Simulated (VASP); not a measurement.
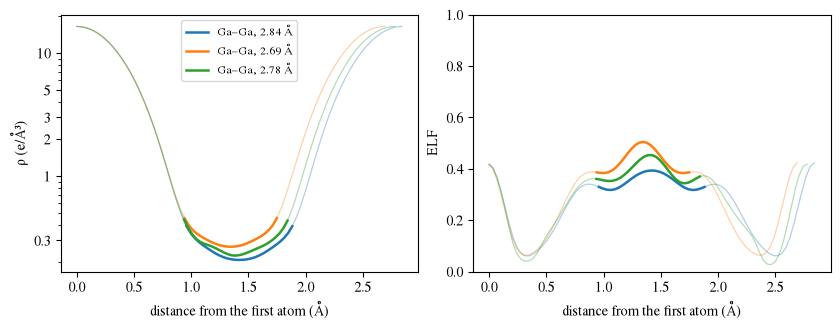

The picture shows: Ga. Valence charge density (pseudo) and electron localisation function along straight lines between neighbouring atoms. Thin, pale parts lie inside the atomic spheres.

Space group P-1; a structure from a database of computed crystals, not necessarily the ambient phase; changed on purpose from its base cell (atoms moved at random by about 0.05 A); computed pressure about 3 GPa in this cell.

All numbers below come from Kohn-Sham DFT of a periodic cell, PBE, VASP PAW PBE potentials, recommended (VASP).

In a PAW calculation such maps are meaningful between the atoms, not at the nuclei.

Q: Compare the contacts.

A: Ga–Ga (2.84 Å): the density is about 0.21 e/Å³ at the midpoint; the ELF is about 0.40 at the midpoint.
Ga–Ga (2.69 Å): ρ is about 0.27 e/Å³ halfway; the ELF reaches about 0.50 near the midpoint.
Ga–Ga (2.78 Å): the density is about 0.23 e/Å³ at the midpoint; the ELF is about 0.45 at the midpoint.

Timing: the PBE single point behind this (2 atoms in its input) took 85 s of wall time on one MPI rank of Intel Xeon Platinum 8488C (Sapphire Rapids). Command: `mpirun -np 1 vasp_std > vasp.out`. The host was shared, so the time is rough.
